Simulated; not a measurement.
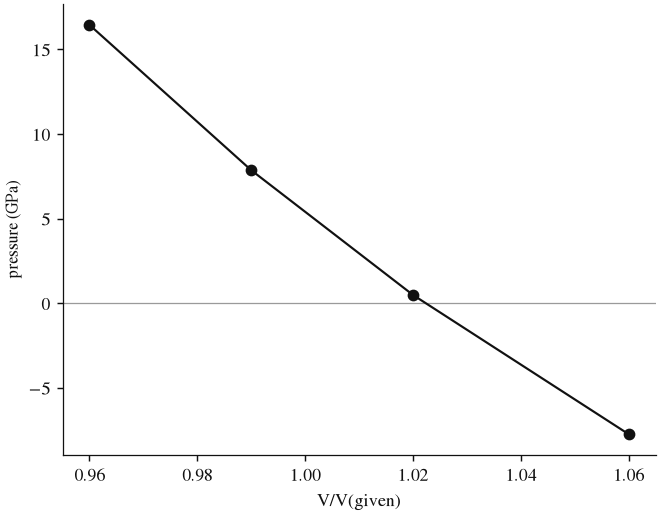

The figure shows the pressure against V/V(given).

Calculation: periodic Kohn-Sham DFT of a crystal at fixed atoms, scaled to the stated factor times the given cell; pressure positive in compression, energy less spherical unpolarised free atoms. Level: PBE.

For which of these solids was it computed?
A. ZrO₂, P4_2/nmc (No. 137), 11.2 Å³/atom
B. Te, P3_121 (No. 152), 34.0 Å³/atom
C. BaTiO₃, Pm-3m (No. 221), 12.9 Å³/atom

A, ZrO₂: pressure from −7.7 GPa to 16.4 GPa. The others give: BaTiO₃, pressure from −7.2 GPa to 9.1 GPa; Te, pressure from 0.262 GPa to 5.640 GPa.

For BaTiO₃, limits of the calculation: field gradient without spin-orbit coupling on heavy atoms; no spin-orbit coupling on heavy atoms.

For Te, limits of the calculation: field gradient without spin-orbit coupling on heavy atoms; no spin-orbit coupling on heavy atoms; small gap, it may come from the mesh; the volumes run don't bracket the minimum of the energy, so any equilibrium value is extrapolated; the atomic fractions, and in a volume scan the shape, are frozen while scaling, which makes layered, chain and framework solids too stiff.

For ZrO₂, limits of the calculation: the atomic fractions, and in a volume scan the shape, are frozen while scaling, which makes layered, chain and framework solids too stiff.

Timing: 12 timed runs behind this (inputs of 3 to 6 atoms) took 2.5 to 12 s of wall time each (median 7.5 s), on 1 to 2 threads of Arm Neoverse V1 or Intel Xeon 6975P-C (Granite Rapids). Launch command of the longest: `dft run input.yaml --threads 1 --pin off --max-ram 4096MiB --backend cpu --events-out ev --progress --plain --runs-dir out`. The hosts were shared, so the times are rough. The program was a development build.
